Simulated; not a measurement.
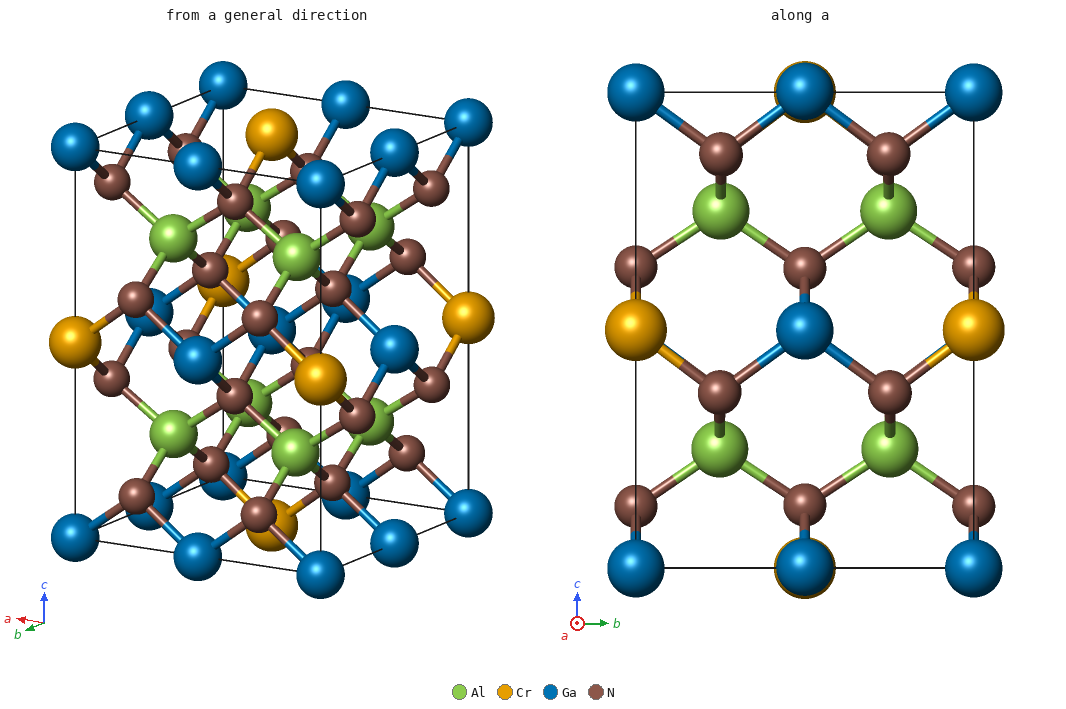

Ball-and-stick drawing of the structure, looking from a general direction and along the a axis. The conventional unit cell is drawn as a box.

The bonds drawn are Al–N up to 2.40 Å, Cr–N up to 2.73 Å, Ga–N up to 2.49 Å (cut-off distances).

The composition is Al₄CrGa₃N₈.

Question: How many neighbours does Ga have, and of what kind?

Answer: Four N in a tetrahedral arrangement.

Question: Describe the connectivity.

Answer: The bonds build a three-dimensional framework.

Origin of the cell: a structure listed in the Materials Project, repeated into a supercell with a point defect put in. The atoms were relaxed in a fixed cell with the program, DFT PBE, scalar-relativistic, plane waves, PAW.

Cost: the PBE relaxation behind this (16 atoms in its input) took 25 s of wall time on 4 threads of Arm Neoverse V1, with a peak memory of 0.68 GiB. The host was shared with other jobs. The program was a development build.
